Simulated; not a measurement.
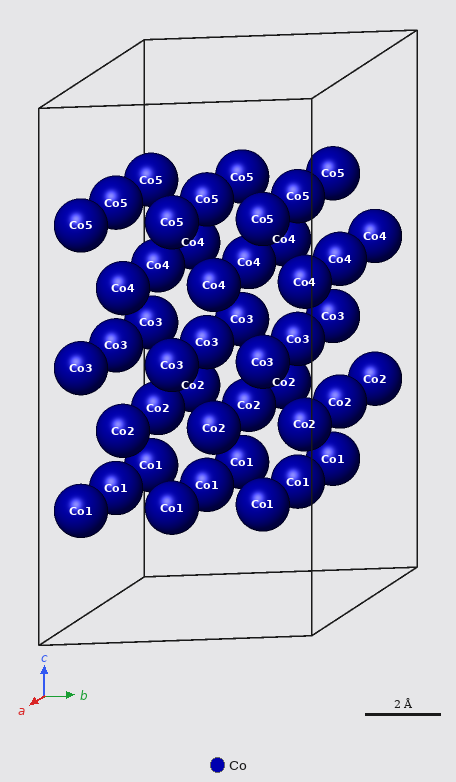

Fig. 1: The structure (spheres-only view of the 3 × 3 repeat of the cell, with the vacuum cut short, seen slightly off an axis; atoms are numbered from 1 in the order of the input).

Single-point calculation of Co (part 1 of 2)

The run: single-point calculation of Co (slab, 5 atoms in the cell). Method and program: DFT PBEsol, scalar-relativistic, plane waves, PAW, spin-polarised.

The structure derives from a Materials Project entry. It belongs to a series of runs on one base structure; here: (0 0 1) slab cut from the bulk. Figures and captions count atoms from 1; the log counts them from 0 in places.

**What the program printed**
```
Engine: dft, x86_64-unknown-linux-gnu
Pseudopotentials: kind: paw
Pseudopotential: Co, paw, valence charge 17, recommended cutoff 420 eV (normal), Co.paw
Functional definition: PBEsol
  exchange = pbesol_x
  correlation = pbesol_c
Crystal: 5 atoms, lattice volume = 119.870 Å³
Basis set: ecut = 420 eV, 2255 PW (Γ), exchange–correlation on 36×36×320 points (8 copies of the dense FFT grid, shifted against one another)
Bands: 57, of which v1, the nominal top of the filled ones, is band 43 counted from 1 (42 counted from 0)
Symmetry: 6 space group operations
k-points: 27 of 225 (time reversal used)
Non-local potential: Co, projectors of the file, l = 0: 3, l = 1: 2, l = 2: 3, l = 3: 1
PAW form: soft (Blöchl's): semilocal exchange-correlation on the pseudo side does not see the compensation charge
PAW frozen core: Co, regenerated for the run's functional, and the local potential with it (the file was generated under x = pbe(κ = 0.804, μ = 0.2195149727645171), c = pbe(β = 0.06672455060314922))
PAW one-centre angular grid: Co, 590 points (default); XC on 64 Gauss nodes
Initial density: superposition of atomic densities (neutral atoms: chi_scale 0, normalization atom)
Starting moments: Σ|m| = 9 μB on 5 of 5 sites
Initial wavefunctions: pseudopotential atomic-orbital guess
Functional: x = pbesol(κ = 0.804, μ = 0.12345679012345678), c = pbesol(β = 0.046)
SCF iter   1: F=—  HF=-25461.843121 eV  |F-HF|=—  |Δ(HF+E_count)|=         —  Δρ=6.67e-2 (↑2.70e-2 ↓6.67e-2)  dr2=9.59e0  dr2_m=7.37e-1  M=8.680 μB ∫|m|=8.937 μB  β_m=1.00  ethr=3.10e-3  p=0.000 e·Å  D=6.83e-9 V/Å  ΔV_dip=-0.00 eV  dr2_dipole=5.47e-7  V_vac-E_F(+/−)=7.68/7.68 eV  ⟨swp⟩=11.0  Hψ=15947  notcnv=0  defer=58
Mixer restart at iter 1: flushing history
efield: sawtooth ramp at fractional position 0.9800 (placed from the atoms, in the widest stretch of the axis that holds none; the zero of the levels goes with the place), width 0.0400; the density the first Hamiltonian is built on has a dipole p = 0.000 e·Å; the dipole correction subtracts the counter field D = 6.83e-9 V/Å, which shifts the + side's vacuum level by -0.00 eV against the − side's; the planar-averaged density in the ramp window peaks in size at 5.0e-6 e/Å³
preconditioner: auto → LDOS  [metal: Δε(μ)=0.009 eV  Ē_g=7.940 eV  σ=0.100 eV  W_gap=0.05  n_scr=18 (ndim 8)  ℏωp=22.8 eV  f_vac=0.508  D(μ)=5.31/eV (n_scr^D=20)]
spin=Collinear: LDOS preconditioning applied to the charge; magnetization (m = ρ↑ − ρ↓) channel mixes plain (no charge-response kernel on spin).
SCF iter   2: F=—  HF=-25459.743328 eV  |F-HF|=—  |Δ(HF+E_count)|=    2.10e0  Δρ=1.55e-2 (↑1.55e-2 ↓7.91e-3)  dr2=5.39e-1  dr2_m=9.26e-2  M=8.568 μB ∫|m|=9.174 μB  β_m=0.32  ethr=3.10e-3  p=-0.000 e·Å  D=-2.38e-5 V/Å  ΔV_dip=0.00 eV  dr2_dipole=2.25e-7  V_vac-E_F(+/−)=6.70/6.69 eV  ⟨swp⟩=3.3  Hψ=6561  notcnv=0  defer=273
density mixer auto → msr1: a metal under ldos (density of states about μ 2.96 of a free-electron gas's, 18 screened modes)
SCF iter   3: F=—  HF=-25461.314948 eV  |F-HF|=—  |Δ(HF+E_count)|=    1.57e0  Δρ=8.17e-3 (↑8.17e-3 ↓6.17e-3)  dr2=1.10e-1  dr2_m=4.02e-2  M=8.468 μB ∫|m|=9.139 μB  β_m=0.47  ethr=6.34e-4  p=-0.000 e·Å  D=-1.27e-5 V/Å  ΔV_dip=0.00 eV  dr2_dipole=3.13e-7  V_vac-E_F(+/−)=6.10/6.10 eV  ⟨swp⟩=2.8  Hψ=5190  notcnv=0  defer=267
SCF iter   4: F=—  HF=-25462.826959 eV  |F-HF|=—  |Δ(HF+E_count)|=    1.51e0  Δρ=6.59e-3 (↑6.59e-3 ↓4.58e-3)  dr2=8.52e-2  dr2_m=8.67e-3  M=8.433 μB ∫|m|=9.114 μB  β_m=0.60  ethr=1.29e-4  p=0.000 e·Å  D=8.86e-6 V/Å  ΔV_dip=-0.00 eV  dr2_dipole=3.50e-8  V_vac-E_F(+/−)=5.51/5.51 eV  ⟨swp⟩=2.9  Hψ=6333  notcnv=0  defer=267
SCF iter   5: F=—  HF=-25463.235216 eV  |F-HF|=—  |Δ(HF+E_count)|=   4.08e-1  Δρ=2.95e-3 (↑2.95e-3 ↓2.51e-3)  dr2=2.54e-2  dr2_m=4.10e-4  M=8.400 μB ∫|m|=9.053 μB  β_m=0.80  ethr=1.00e-4  p=-0.000 e·Å  D=-2.44e-6 V/Å  ΔV_dip=0.00 eV  dr2_dipole=3.63e-9  V_vac-E_F(+/−)=5.29/5.29 eV  ⟨swp⟩=2.4  Hψ=6031  notcnv=0  defer=266
SCF iter   6: F=—  HF=-25463.288595 eV  |F-HF|=—  |Δ(HF+E_count)|=   5.34e-2  Δρ=2.50e-3 (↑2.50e-3 ↓1.82e-3)  dr2=1.54e-2  dr2_m=5.19e-4  M=8.382 μB ∫|m|=9.035 μB  β_m=0.73  ethr=2.99e-5  p=0.000 e·Å  D=4.61e-6 V/Å  ΔV_dip=-0.00 eV  dr2_dipole=3.66e-8  V_vac-E_F(+/−)=5.23/5.23 eV  ⟨swp⟩=2.7  Hψ=6499  notcnv=0  defer=272
SCF iter   7: F=—  HF=-25463.290845 eV  |F-HF|=—  |Δ(HF+E_count)|=   2.25e-3  Δρ=7.97e-4 (↑6.66e-4 ↓7.97e-4)  dr2=1.66e-3  dr2_m=8.30e-5  M=8.372 μB ∫|m|=9.024 μB  β_m=0.70  ethr=1.81e-5  p=-0.000 e·Å  D=-1.13e-6 V/Å  ΔV_dip=0.00 eV  dr2_dipole=6.40e-10  V_vac-E_F(+/−)=5.20/5.20 eV  ⟨swp⟩=2.1  Hψ=5168  notcnv=0  defer=272
SCF iter   8: F=—  HF=-25463.290911 eV  |F-HF|=—  |Δ(HF+E_count)|=   6.66e-5  Δρ=3.88e-4 (↑3.88e-4 ↓2.83e-4)  dr2=2.24e-4  dr2_m=5.38e-5  M=8.368 μB ∫|m|=9.022 μB  β_m=0.78  ethr=1.96e-6  p=-0.000 e·Å  D=-1.26e-6 V/Å  ΔV_dip=0.00 eV  dr2_dipole=2.51e-9  V_vac-E_F(+/−)=5.17/5.17 eV  ⟨swp⟩=2.8  Hψ=5769  notcnv=0  defer=278
SCF iter   9: F=—  HF=-25463.291016 eV  |F-HF|=—  |Δ(HF+E_count)|=   1.04e-4  Δρ=1.71e-4 (↑7.23e-5 ↓1.71e-4)  dr2=4.30e-5  dr2_m=4.75e-6  M=8.369 μB ∫|m|=9.023 μB  β_m=0.82  ethr=2.63e-7  p=-0.000 e·Å  D=-2.67e-6 V/Å  ΔV_dip=0.00 eV  dr2_dipole=1.19e-9  V_vac-E_F(+/−)=5.17/5.17 eV  ⟨swp⟩=2.8  Hψ=5378  notcnv=0  defer=276
SCF iter  10: F=—  HF=-25463.291035 eV  |F-HF|=—  |Δ(HF+E_count)|=   1.94e-5  Δρ=8.28e-5 (↑7.58e-5 ↓8.28e-5)  dr2=2.30e-5  dr2_m=2.69e-7  M=8.370 μB ∫|m|=9.024 μB  β_m=0.66  ethr=5.05e-8  p=-0.000 e·Å  D=-1.55e-6 V/Å  ΔV_dip=0.00 eV  dr2_dipole=4.00e-9  V_vac-E_F(+/−)=5.17/5.17 eV  ⟨swp⟩=2.1  Hψ=4331  notcnv=0  defer=276
SCF iter  11: F=—  HF=-25463.291035 eV  |F-HF|=—  |Δ(HF+E_count)|=   3.43e-7  Δρ=3.03e-5 (↑3.03e-5 ↓2.43e-5)  dr2=2.09e-6  dr2_m=4.28e-8  M=8.370 μB ∫|m|=9.025 μB  β_m=0.57  ethr=2.71e-8  p=-0.000 e·Å  D=-2.81e-6 V/Å  ΔV_dip=0.00 eV  dr2_dipole=7.27e-10  V_vac-E_F(+/−)=5.17/5.17 eV  ⟨swp⟩=2.5  Hψ=5347  notcnv=0  defer=275
SCF iter  12: F=—  HF=-25463.291035 eV  |F-HF|=—  |Δ(HF+E_count)|=   3.94e-7  Δρ=1.04e-5 (↑8.92e-6 ↓1.04e-5)  dr2=2.31e-7  dr2_m=2.47e-8  M=8.370 μB ∫|m|=9.024 μB  β_m=0.60  ethr=2.46e-9  p=-0.000 e·Å  D=-2.08e-6 V/Å  ΔV_dip=0.00 eV  dr2_dipole=6.59e-11  V_vac-E_F(+/−)=5.16/5.16 eV  ⟨swp⟩=3.1  Hψ=5458  notcnv=0  defer=275
SCF iter  13: F=—  HF=-25463.291035 eV  |F-HF|=—  |Δ(HF+E_count)|=   2.41e-7  Δρ=3.38e-6 (↑3.38e-6 ↓1.83e-6)  dr2=2.98e-8  dr2_m=2.29e-9  M=8.370 μB ∫|m|=9.024 μB  β_m=0.68  ethr=2.71e-10  p=-0.000 e·Å  D=-2.82e-6 V/Å  ΔV_dip=0.00 eV  dr2_dipole=4.99e-11  V_vac-E_F(+/−)=5.16/5.16 eV  ⟨swp⟩=2.5  Hψ=4720  notcnv=0  defer=275
SCF iter  14: F=-25463.291035 eV  HF=-25463.291035 eV  |F-HF|=2.73e-8  |Δ(HF+E_count)|=   3.74e-8  Δρ=3.26e-6 (↑1.94e-6 ↓3.26e-6)  dr2=2.94e-8  dr2_m=9.86e-10  M=8.370 μB ∫|m|=9.024 μB  ethr=3.50e-11  p=-0.000 e·Å  D=-1.97e-6 V/Å  ΔV_dip=0.00 eV  dr2_dipole=2.37e-10  V_vac-E_F(+/−)=5.16/5.16 eV  ⟨swp⟩=17.5  Hψ=27783  notcnv=0
SCF 1 converged in 14 iterations: F = -25463.291035 eV  dr2 = 2.94e-8
  greatest PAW one-centre occupation: 1.002 electrons in one spin orbital (limit 2), on the Co atom at site 4 (counted from 0), in its partial waves of l = 1
```

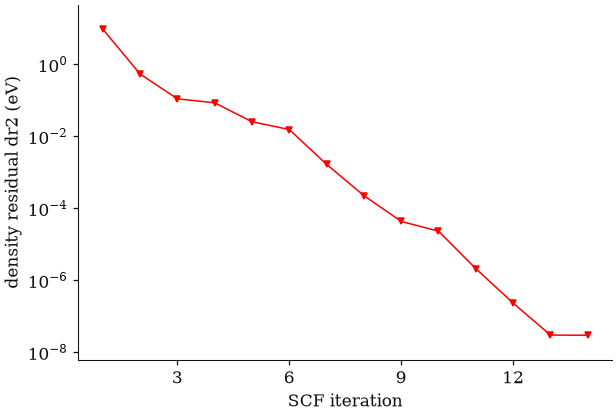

Fig. 2: Convergence of the self-consistent field: density residual dr2 against the SCF iteration. The residual falls at every step.

```
WARN: The output density's exchange-correlation potential varies sharply where the density is thin. Do not read a vacuum level from v_tot or v_xc, or from such a field of the output density. On a cell that repeats whose density bears no net charge and no dipole along the vacuum's axis use v_es (v_loc + v_h of the components); under efield.dipole_correction with no amplitude use v_es + v_field, which holds any external_charges[].barrier, or the levels of the report's work_function block, which leave it out; under a non-zero efield.amplitude the vacuum is tilted and has no level; on a cell that repeats and bears such a dipole with no correction it is tilted too, and efield.dipole_correction with no amplitude gives each side of its ramp a level where efield: is served; in a cell that repeats whose density bears a net charge (total_charge, or a fill off its count) it is curved and has none; of a slab under crystal.periodic whose density bears no net charge use v_es, which has a level on each side, short of where the two are joined; of another it falls or rises all the way out and has none; of a slab beside external_charges read slab_vacuum_level instead, which it has where they leave it neutral. The grid or the basis barely resolves most such structure, and the values can differ between equally converged runs; as a rule a tighter scf.convergence.dr2_threshold does not remove it. Where the density itself ripples (under the LDA too) a higher basis.ecutwfc lessens it. The files hold the spikes' plane waves up to the density's cutoff. Files: v_tot_of_output_density and the like, and their columns of v_z.tsv (output.write_potential); v_xc_of_output_density and the like, and their columns of v_comp_z.tsv (output.write_potential_components). Measured: with its Gaussian average of σ = 0.25 Å subtracted twice, the exchange-correlation potential is over 0.1 eV at 1584 of the grid points where the equally averaged density (valence and model cores) is under 1e-3 e/Å³, and 3.56 eV at the most among them, at an averaged density of 3.5e-8 e/Å³. The input density's (outcome.potential() and, of a run that writes arrays, v_tot and v_xc) is over 0.1 eV, so measured, at 86 points of its own thin density, 0.665 eV at the most. See output.write_potential in the manual, Limitations
SCF converged after 14 iterations
Magnetization: 8.3699 μB (46.6849 up, 38.3151 down)
Absolute magnetization: 9.0268 μB (∫|ρ↑−ρ↓|, with the PAW one-centre terms)
Spin contamination: 0.1346 ħ² per cell (⟨S²⟩ above its minimum at these occupations)
Per-site moments (μB) at R_I (Å): [(1.784900954330237, 1.006220155104668), (1.7078062440902995, 1.006220155104668), (1.6517641529436962, 1.0062201558745407), (1.7078008265177367, 1.0062201558745407), (1.7849346746200552, 1.0062567890732137)]
Free energy (F): -25463.291035 eV
Harris-Foulkes:  -25463.291035 eV  (|F-HF|=2.73e-8)
Internal energy: -25463.264234 eV  (E = F + TS)
E sigma→0 (E₀):  -25463.277634 eV
Entropy (-TS):   -0.026801 eV (-5.360 meV/atom)
Fermi energy:    5.633794 eV
Dipole field:    D = 0.000025 V/Å  (p = 0.000016 e·Å, saw-weighted, corrected)
Work function:   Φ+ = 5.1641 eV   Φ− = 5.1647 eV
Levels:          The Fermi level and band energies are counted from a zero that moves with the ramp; work functions are not
--- Per-component energies (eV) ---
  E_band       = -2322.078270
  E_kinetic    = 2270.253550
  E_local      = -171343.629118  (includes V_loc(G=0)·N_el)
  E_nonlocal   = 2282.367499
  E_hartree    = 83964.995634
  E_xc         = -787.292802
  E_vxc        = -1020.586712  (∫ρ·V_xc dr)
  E_paw        = -7415.996733  (= ΣΔE_a)
  E_vpaw       = -2440.448001  (= ΣTr[D̂ρ^β])
  E_aug_tail   = 0.000305  (compensation charges beyond the density's cutoff)
  E_efield     = 0.000000  (sawtooth field / dipole correction)
  E_vefield    = 0.000000  (∫n·V_field dr)
  E_ewald      = 65565.095335
  E_core_change = 0.942096  (= ΣΔE_core)
  E_smearing   = -0.026801  (= −TS)
  E_closure    = -0.000000  (closes the sum)
  Σ components = -25463.291035   (vs F -25463.291035, Δ=0.00e0)
--- Forces (eV/Å), atoms counted from 1 ---
  atom   1  Co     0.00000000     0.00000000     0.31996784
  atom   2  Co    -0.00000000    -0.00000000    -0.39806466
  atom   3  Co     0.00000000     0.00000000    -0.00046104
  atom   4  Co     0.00000000    -0.00000000     0.39902474
  atom   5  Co     0.00000000    -0.00000000    -0.32048024
  max |Σ_I F_I| component: 1.34e-5 eV/Å
--- Stress (GPa, compression-positive) ---
       -2.518577       0.000000       0.000000
        0.000000      -2.518577      -0.000000
        0.000000      -0.000000      -1.281752
  P = ⅓ Tr σ = -2.1063 GPa (-21.063 kbar)
--- Band table (eV; the first three rows and the last of 54) ---
  k-point 0 ↑: bands = ["-90.1904", "-90.1832", "-90.0993", "-90.0819", "-90.0808", "-53.7475", "-53.6921", "-53.5416", "-53.4865", "-53.4054", "-53.4054", "-53.3987", "-53.3987", "-53.3880", "-53.3397", "-53.3397", "-53.2872", "-53.2872", "-53.2871", "-53.2871", "-3.4133", "-2.4510", "-1.1091", "-0.0850", "0.1772", "2.6493", "2.6653", "2.8457", "2.8801", "2.8801", "2.8841", "2.8841", "3.0370", "3.0370", "3.1841", "3.1841", "3.2882", "3.2882", "3.3259", "3.8200", "3.8200", "4.1552", "4.1552", "4.5314", "4.5314", "4.7253", "4.7253", "4.8330", "4.8330", "4.9417", "5.6338", "10.4252", "10.7568", "11.6812", "13.1841", "13.6979", "15.8259"]
```

Time and hardware: the PBEsol single point behind this (5 atoms in its input) took 3.1 min of wall time on one thread of Intel Xeon at 2.5 GHz (Skylake/Cascade Lake), with a peak memory of 0.55 GiB. Launch command: `dft run input.yaml --threads 1 --pin off --max-ram 2560MiB --backend cpu --events-out ev --progress --plain --runs-dir out`. The host was shared, so the time is rough. The program was a development build.
